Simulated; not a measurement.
## Electronic structure of FeW₁₃Se₂₈ (cell with a defect) in real space

Input

```
crystal:
  lattice:
    - [1.639520277, -8.5191972597, 0.0]
    - [6.5580811083, 5.6794648397, 0.0]
    - [0.0, 0.0, 12.7928245273]
  atoms:
    - { symbol: Fe, position: [0.9047619048, 0.5238095238, 0.2500158825], spin: 4.0 }
    - { symbol: W, position: [0.4761904762, 0.380952381, 0.2500158825] }
    - { symbol: W, position: [0.0476190476, 0.2380952381, 0.2500158825] }
    - { symbol: W, position: [0.7619047619, 0.8095238095, 0.2500158825] }
    - { symbol: W, position: [0.3333333333, 0.6666666667, 0.2500158825] }
    - { symbol: W, position: [0.619047619, 0.0952380952, 0.2500158825] }
    - { symbol: W, position: [0.1904761905, 0.9523809524, 0.2500158825] }
    - { symbol: W, position: [0.6666666667, 0.3333333333, 0.7499841175] }
    - { symbol: W, position: [0.2380952381, 0.1904761905, 0.7499841175] }
    - { symbol: W, position: [0.8095238095, 0.0476190476, 0.7499841175] }
    - { symbol: W, position: [0.5238095238, 0.619047619, 0.7499841175] }
    - { symbol: W, position: [0.0952380952, 0.4761904762, 0.7499841175] }
    - { symbol: W, position: [0.380952381, 0.9047619048, 0.7499841175] }
    - { symbol: W, position: [0.9523809524, 0.7619047619, 0.7499841175] }
    - { symbol: Se, position: [0.6666666667, 0.3333333333, 0.3816757888] }
    - { symbol: Se, position: [0.2380952381, 0.1904761905, 0.3816757888] }
    - { symbol: Se, position: [0.8095238095, 0.0476190476, 0.3816757888] }
    - { symbol: Se, position: [0.5238095238, 0.619047619, 0.3816757888] }
    - { symbol: Se, position: [0.0952380952, 0.4761904762, 0.3816757888] }
    - { symbol: Se, position: [0.380952381, 0.9047619048, 0.3816757888] }
    - { symbol: Se, position: [0.9523809524, 0.7619047619, 0.3816757888] }
    - { symbol: Se, position: [0.9047619048, 0.5238095238, 0.8816435852] }
    - { symbol: Se, position: [0.4761904762, 0.380952381, 0.8816435852] }
    - { symbol: Se, position: [0.0476190476, 0.2380952381, 0.8816435852] }
    - { symbol: Se, position: [0.7619047619, 0.8095238095, 0.8816435852] }
    - { symbol: Se, position: [0.3333333333, 0.6666666667, 0.8816435852] }
    - { symbol: Se, position: [0.619047619, 0.0952380952, 0.8816435852] }
    - { symbol: Se, position: [0.1904761905, 0.9523809524, 0.8816435852] }
    - { symbol: Se, position: [0.6666666667, 0.3333333333, 0.1183564148] }
    - { symbol: Se, position: [0.2380952381, 0.1904761905, 0.1183564148] }
    - { symbol: Se, position: [0.8095238095, 0.0476190476, 0.1183564148] }
    - { symbol: Se, position: [0.5238095238, 0.619047619, 0.1183564148] }
    - { symbol: Se, position: [0.0952380952, 0.4761904762, 0.1183564148] }
    - { symbol: Se, position: [0.380952381, 0.9047619048, 0.1183564148] }
    - { symbol: Se, position: [0.9523809524, 0.7619047619, 0.1183564148] }
    - { symbol: Se, position: [0.9047619048, 0.5238095238, 0.6183242112] }
    - { symbol: Se, position: [0.4761904762, 0.380952381, 0.6183242112] }
    - { symbol: Se, position: [0.0476190476, 0.2380952381, 0.6183242112] }
    - { symbol: Se, position: [0.7619047619, 0.8095238095, 0.6183242112] }
    - { symbol: Se, position: [0.3333333333, 0.6666666667, 0.6183242112] }
    - { symbol: Se, position: [0.619047619, 0.0952380952, 0.6183242112] }
    - { symbol: Se, position: [0.1904761905, 0.9523809524, 0.6183242112] }
  host:
    lattice:
      - [3.2790405541, 0.0, 0.0]
      - [-1.639520277, 2.8397324199, 0.0]
      - [0.0, 0.0, 12.7928245273]
    atoms:
      - { symbol: W, position: [0.6666666667, 0.3333333333, 0.2500158825] }
      - { symbol: W, position: [0.3333333333, 0.6666666667, 0.7499841175] }
      - { symbol: Se, position: [0.3333333333, 0.6666666667, 0.3816757888] }
      - { symbol: Se, position: [0.6666666667, 0.3333333333, 0.8816435852] }
      - { symbol: Se, position: [0.3333333333, 0.6666666667, 0.1183564148] }
      - { symbol: Se, position: [0.6666666667, 0.3333333333, 0.6183242112] }
basis:
  ecutwfc: 420
  xc_grid: 2
kpoints:
  mp_grid: { grid: [2, 2, 2], shift: [0.0, 0.0, 0.0] }
hamiltonian:
  xc: pbe
  dispersion: d3bj
scf:
  occupations: { method: gaussian, width: 0.01 }
output:
  forces: true
  stress: false
  eigenvalues: true
  populations: true
  charged_corrections:
    defect_position: [0.9047619, 0.52380952, 0.25001588]
    epsilon: [[15.759, 0.0, 0.0], [0.0, 15.759, 0.0], [0.0, 0.0, 8.2223]]
  write_density: true
  write_potential: true
  elf: true
  volumetric_format: npy
magnetization:
  spin_polarized: true
relax:
  adjacent_minimum: "off"
  f_tol: 0.025
  max_steps: 45
```

Launched as:

```sh
dft run input.yaml --threads 4 --pin off --max-ram 10240MiB --backend cpu --events-out ev --progress --plain --runs-dir out
```

The fields are those of the run's last geometry, not of the input's.

Spin-polarised.

Computed with an electronic-structure code, DFT PBE+D3(BJ), scalar-relativistic, plane waves, PAW.

Core electrons are frozen (PAW), and the valence fields are smoothed inside the atomic spheres.

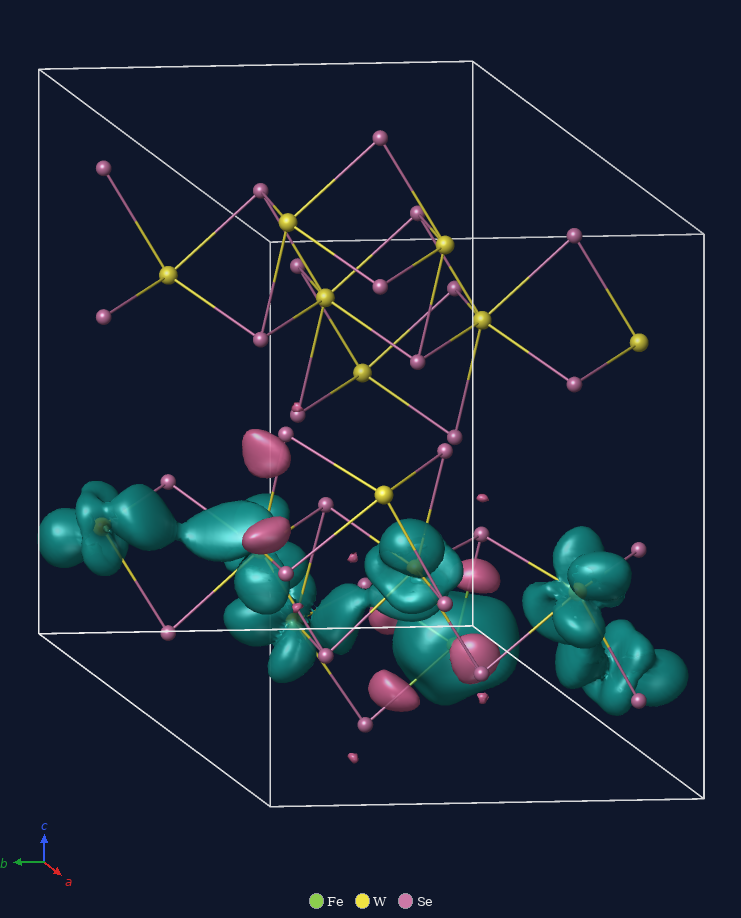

Figure 1. Isosurfaces of the spin density (up minus down) at +0.008 (teal) and −0.008 e/Å³ (pink), seen at an oblique angle. Sticks mark near contacts.

**Where is the spin, and how is it ordered?**

The largest spin moments sit on Fe: +1.5 μB in one cell of 42 atoms, with smaller moments on other sites: W (up to +0.06 μB): a single local moment. The cell of the calculation (42 atoms) carries 2.0 μB of net spin moment.

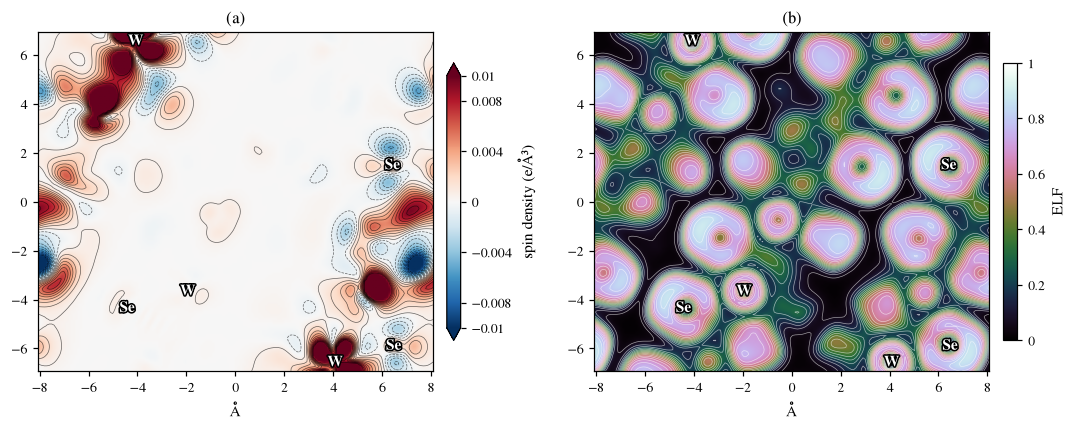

Figure 2. (a) magnetisation density (up minus down); (b) ELF on the (111) plane of the calculation cell.

**What do the fields say about this system?**

The section cuts through W and Se sites.
Atoms just off the plane (W, 0.4 Å away and Se, 0.3 Å away) can leave unmarked features too.
W–Se (2.52 Å): the ELF is about 0.50 at the midpoint.
The features right at W lie inside the PAW spheres, where the map follows smoothed inner orbitals and isn't to be read closely.

The PBE+D3(BJ) relaxation behind this (42 atoms in its input) took 4.7 min (wall time) on 4 threads of Intel Xeon 6975P-C (Granite Rapids), with a peak memory of 6 GiB. The machine was shared, so the time is rough. The program was a development build.
